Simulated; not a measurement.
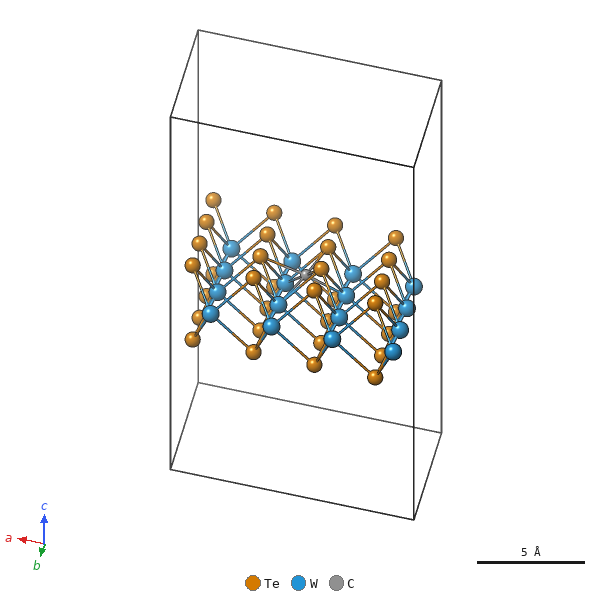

We look at a ball-and-stick model of the crystal from a general direction. Thin lines show the supercell, with boundary atoms drawn in all their periodic places. The host is Te2W, in a cell of 48 sites, and the cell is neutral.

Question: Identify the point defect.

Answer: An interstitial carbon atom. It is bonded to three Te and three W (about 2.1 to 2.3 Å to Te, 2.1 to 2.3 Å to W). Some metal-metal contacts may not be counted.

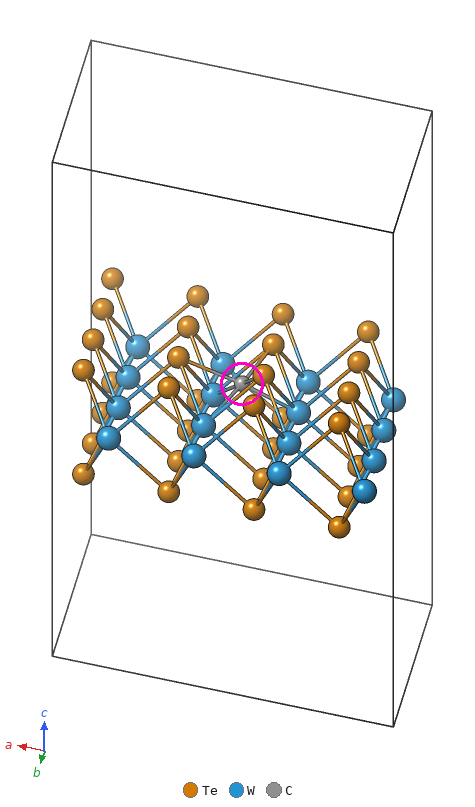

The same cell with a ring at the defect's site.

It goes back to a structure listed in the Materials Project, repeated into a supercell with a point defect put in. Earlier steps of the study, as a rule a relaxation of our own, may have changed the cell and positions, so they can lie some per cent off the listed ones. It was set up as input for a calculation with the program.

Timing: the PBE+D3(BJ) relaxation behind this (49 atoms in its input) was stopped at its time limit after 13 min of wall time on 4 threads of AMD EPYC 9R45 (Zen 5), with a peak memory of 8.5 GiB. The machine was shared, so the time is rough. The program was a development build.
